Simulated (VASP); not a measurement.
## Molecular dynamics, with input and output: Al3Cu2 (part 9 of 9)

Continued. System: Al3Cu2 (P-3m1, 20 atoms in the cell). Method: Kohn-Sham DFT of a periodic cell, PBE, VASP PAW PBE potentials, recommended, no spin polarisation (VASP 6.6.1); cutoff 420 eV, 2×2×2 k-mesh, methfessel-paxton of 0.2 eV. The structure derives from a Materials Project entry.

Geometry of the input (Å; fractional positions):
```
8.1839  0.0000  0.0000
-4.0920  7.0875  0.0000
0.0000  0.0000  4.9928
Cu 0.3333  0.1667  0.1605
Cu 0.3333  0.6667  0.1605
Cu 0.8333  0.1667  0.1605
Cu 0.8333  0.6667  0.1605
Cu 0.1667  0.3333  0.8395
Cu 0.1667  0.8333  0.8395
Cu 0.6667  0.3333  0.8395
Cu 0.6667  0.8333  0.8395
Al 0.3333  0.1667  0.6501
Al 0.3333  0.6667  0.6501
Al 0.8333  0.1667  0.6501
Al 0.8333  0.6667  0.6501
Al 0.1667  0.3333  0.3499
Al 0.1667  0.8333  0.3499
Al 0.6667  0.3333  0.3499
Al 0.6667  0.8333  0.3499
Al 0.0000  0.0000  0.0000
Al -0.0000  0.5000  0.0000
Al 0.5000  0.0000  0.0000
Al 0.5000  0.5000  0.0000
```

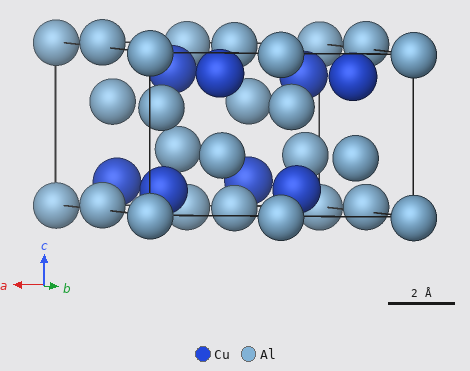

*The geometry at step 48 of the log (spheres-only view of the cell of the calculation, seen at an oblique angle).*

### Trajectory as extended XYZ, continued
```
20
Lattice="8.1839 0.0000 0.0000 -4.0920 7.0875 0.0000 0.0000 0.0000 4.9928" Properties=species:S:1:pos:R:3:forces:R:3 step=45 energy=-77.32196 temperature=149.7
Cu    2.0068    1.1209    0.8133    0.2013   0.1182   0.0068
Cu   -0.0991    4.8075    0.7287    0.8751  -0.3454   0.3390
Cu    6.0707    1.2397    0.7621    0.3228  -0.4460   0.2522
Cu    4.0375    4.7994    0.6689    0.1450  -0.4080   0.5039
Cu    0.0858    2.3830    4.1316   -0.2237   0.0355   0.0461
Cu   -2.0147    5.8184    4.2307   -0.1822   0.2238  -0.1368
Cu    4.1668    2.3744    4.2704   -0.4103  -0.0168  -0.1626
Cu    2.1021    5.8845    4.3072   -0.2246   0.1701  -0.4537
Al    2.0121    1.0084    3.2639    0.1442   0.5838  -0.0409
Al    0.0776    4.7146    3.2347   -0.1834   0.0419  -0.0472
Al    6.1940    1.2725    3.2293    0.0080  -0.3123   0.0118
Al    4.1189    4.7195    3.1951   -0.1757  -0.2686  -0.0220
Al    0.0190    2.4559    1.6748   -0.0271  -0.3608   0.2124
Al   -2.0969    5.8240    1.7405    0.0985   0.3952   0.1768
Al    4.0211    2.2466    1.8143    0.0180   0.3549  -0.0986
Al    2.0410    5.8789    1.8024   -0.0659   0.4333  -0.0511
Al   -0.0164    0.0608    4.9656    0.0278  -0.0719   0.0258
Al    6.1299    3.5498    0.1433    0.0072  -0.1799  -0.3290
Al    4.1117    0.0047    4.9477   -0.1693   0.1169  -0.0187
Al    2.0596    3.5182    0.0821   -0.1617  -0.0662  -0.1801
20
Lattice="8.1839 0.0000 0.0000 -4.0920 7.0875 0.0000 0.0000 0.0000 4.9928" Properties=species:S:1:pos:R:3:forces:R:3 step=47 energy=-77.31513 temperature=149.3
Cu    2.0073    1.1190    0.8159    0.1649   0.1168  -0.0646
Cu   -0.0991    4.8100    0.7237    0.8944  -0.3719   0.4484
Cu    6.0709    1.2385    0.7621    0.2767  -0.4043   0.2362
Cu    4.0357    4.8018    0.6646    0.1503  -0.4630   0.5362
Cu    0.0888    2.3864    4.1286   -0.2445  -0.0366   0.0705
Cu   -2.0131    5.8140    4.2339   -0.2260   0.2845  -0.2023
Cu    4.1672    2.3754    4.2719   -0.3917  -0.0360  -0.1234
Cu    2.1045    5.8849    4.3122   -0.2730   0.1521  -0.5256
Al    2.0146    1.0118    3.2573    0.1140   0.5386   0.0682
Al    0.0778    4.7137    3.2430   -0.1695   0.0565  -0.1685
Al    6.1991    1.2708    3.2273   -0.0241  -0.2909   0.0324
Al    4.1170    4.7137    3.1951   -0.1641  -0.2341  -0.0545
Al    0.0203    2.4536    1.6757   -0.0419  -0.3341   0.1879
Al   -2.0977    5.8275    1.7382    0.0913   0.3626   0.2245
Al    4.0138    2.2472    1.8200    0.0803   0.3434  -0.1599
Al    2.0408    5.8861    1.7981   -0.0797   0.3914   0.0287
Al   -0.0245    0.0543    4.9659    0.1423   0.0461   0.0102
Al   -2.0485    3.5554    0.1446   -0.0564  -0.2825  -0.3222
Al    0.0153    7.0863    4.9453   -0.1223   0.2179  -0.0175
Al    2.0529    3.5158    0.0828   -0.0951  -0.0537  -0.1666
20
Lattice="8.1839 0.0000 0.0000 -4.0920 7.0875 0.0000 0.0000 0.0000 4.9928" Properties=species:S:1:pos:R:3:forces:R:3 step=48 energy=-77.30913 temperature=148.1
Cu    2.0076    1.1181    0.8172    0.1468   0.1163  -0.1016
Cu   -0.0989    4.8112    0.7213    0.9012  -0.3844   0.5024
Cu    6.0711    1.2378    0.7622    0.2534  -0.3830   0.2281
Cu    4.0349    4.8030    0.6626    0.1521  -0.4909   0.5490
Cu    0.0902    2.3881    4.1271   -0.2554  -0.0721   0.0825
Cu   -2.0123    5.8119    4.2355   -0.2487   0.3140  -0.2352
Cu    4.1673    2.3759    4.2727   -0.3821  -0.0468  -0.1048
Cu    2.1056    5.8852    4.3147   -0.2987   0.1410  -0.5613
Al    2.0159    1.0137    3.2541    0.0953   0.5128   0.1199
Al    0.0778    4.7132    3.2471   -0.1607   0.0652  -0.2287
Al    6.2016    1.2697    3.2264   -0.0407  -0.2816   0.0431
Al    4.1160    4.7106    3.1950   -0.1608  -0.2213  -0.0691
Al    0.0209    2.4522    1.6762   -0.0500  -0.3199   0.1753
Al   -2.0980    5.8295    1.7373    0.0887   0.3451   0.2467
Al    4.0102    2.2477    1.8227    0.1139   0.3376  -0.1927
Al    2.0407    5.8899    1.7960   -0.0836   0.3698   0.0668
Al   -0.0285    0.0510    4.9661    0.1986   0.1049   0.0005
Al   -2.0458    3.5580    0.1451   -0.0933  -0.3354  -0.3199
Al    0.0130    7.0834    4.9441   -0.1010   0.2667  -0.0184
Al    2.0495    3.5146    0.0831   -0.0559  -0.0454  -0.1579
20
Lattice="8.1839 0.0000 0.0000 -4.0920 7.0875 0.0000 0.0000 0.0000 4.9928" Properties=species:S:1:pos:R:3:forces:R:3 step=49 energy=-77.30146 temperature=146.2
Cu    2.0079    1.1172    0.8184    0.1298   0.1154  -0.1365
Cu   -0.0986    4.8123    0.7190    0.9082  -0.3961   0.5557
Cu    6.0713    1.2370    0.7622    0.2304  -0.3611   0.2196
Cu    4.0340    4.8041    0.6607    0.1554  -0.5171   0.5646
Cu    0.0916    2.3897    4.1256   -0.2661  -0.1076   0.0929
Cu   -2.0116    5.8097    4.2370   -0.2716   0.3431  -0.2671
Cu    4.1673    2.3764    4.2734   -0.3728  -0.0573  -0.0862
Cu    2.1067    5.8855    4.3170   -0.3248   0.1292  -0.5949
Al    2.0173    1.0159    3.2508    0.0782   0.4877   0.1764
Al    0.0777    4.7127    3.2511   -0.1545   0.0762  -0.2900
Al    6.2042    1.2686    3.2255   -0.0612  -0.2691   0.0561
Al    4.1149    4.7075    3.1949   -0.1539  -0.2010  -0.0832
Al    0.0216    2.4508    1.6768   -0.0572  -0.3055   0.1629
Al   -2.0983    5.8316    1.7363    0.0854   0.3235   0.2703
Al    4.0066    2.2483    1.8255    0.1448   0.3332  -0.2206
Al    2.0405    5.8939    1.7939   -0.0890   0.3477   0.1072
Al    8.1514    0.0478    4.9663    0.2517   0.1593  -0.0037
Al   -2.0431    3.5605    0.1455   -0.1257  -0.3862  -0.3151
Al    0.0107    7.0806    4.9429   -0.0787   0.3164  -0.0177
Al    2.0461    3.5134    0.0833   -0.0144  -0.0388  -0.1525
```

Cost: the PBE dynamics run behind this (20 atoms in its input) took 13 min of wall time on one MPI rank of Intel Xeon 6975P-C (Granite Rapids). Command: `mpirun -np 1 vasp_std > vasp.out`. The host was shared, so the time is rough.
